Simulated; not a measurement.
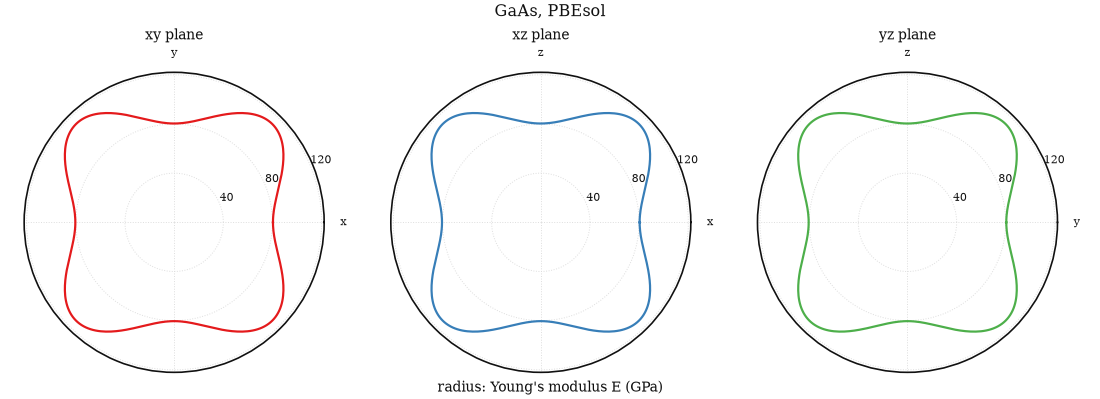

The plot gives the computed Young's modulus as a function of direction in the xy, xz and yz planes for GaAs, space group F-43m (No. 216).

The given structure:
```xyz
2
Lattice="0.0000 2.8268 2.8268 2.8268 0.0000 2.8268 2.8268 2.8268 0.0000" Properties=species:S:1:pos:R:3 pbc="T T T"
As    4.2403    4.2403    4.2403
Ga    0.0000    0.0000    0.0000
```

Calculation: all-electron LAPW DFT, no spin polarisation; elastic constants in Voigt order on the axes of the given cell. Level: PBEsol.

```json
{"setting": "k mesh", "value": "6×6×6"}
{"setting": "occupations", "value": "Fermi–Dirac"}
{"setting": "smearing width", "value": "0.05 eV"}
{"setting": "potentials", "value": "all electron LAPW, scalar relativistic"}
{"setting": "wave cutoff", "value": "341.2 eV"}
{"setting": "density cutoff", "value": "1365 eV"}
{"setting": "program settings", "value": "basis error eV/atom 0.001"}
```

This calculation gives: bulk modulus 70.2 GPa, shear modulus 43.5 GPa, least Young's modulus over all directions 80.4 GPa and largest 130.7 GPa.

Now Ga is replaced by Al on all its sites, which gives AlAs in the same structure (cell of 22.67 Å³/atom against 22.59). The second calculation uses wave cutoff 279.63642 eV. How do these quantities change?

The bulk modulus rises from 70.2 to 74.5 GPa (+6.1 %), the shear modulus falls from 43.5 to 40.0 GPa (−8.0 %), the least Young's modulus over all directions falls from 80.4 to 72.3 GPa (−10 %) and the largest falls from 130.7 to 126.6 GPa (−3.1 %).

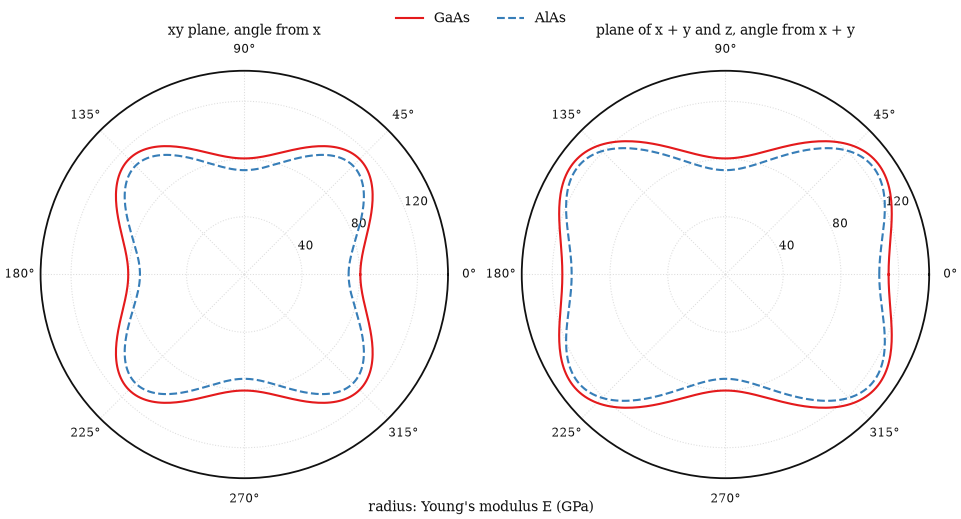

The two results together.

Of two timed runs behind this (PBEsol elastic-constant; inputs of 2 atoms), the shorter took 61 s of wall time and the longer 2.9 min, on one thread of Arm Neoverse V1 or Intel Xeon Platinum 8488C (Sapphire Rapids). Launch command: `dft run input.yaml --threads 1 --pin off --max-ram 3072MiB --backend cpu --events-out ev --progress --plain --runs-dir out`. The hosts were shared with other jobs. The program was a development build.
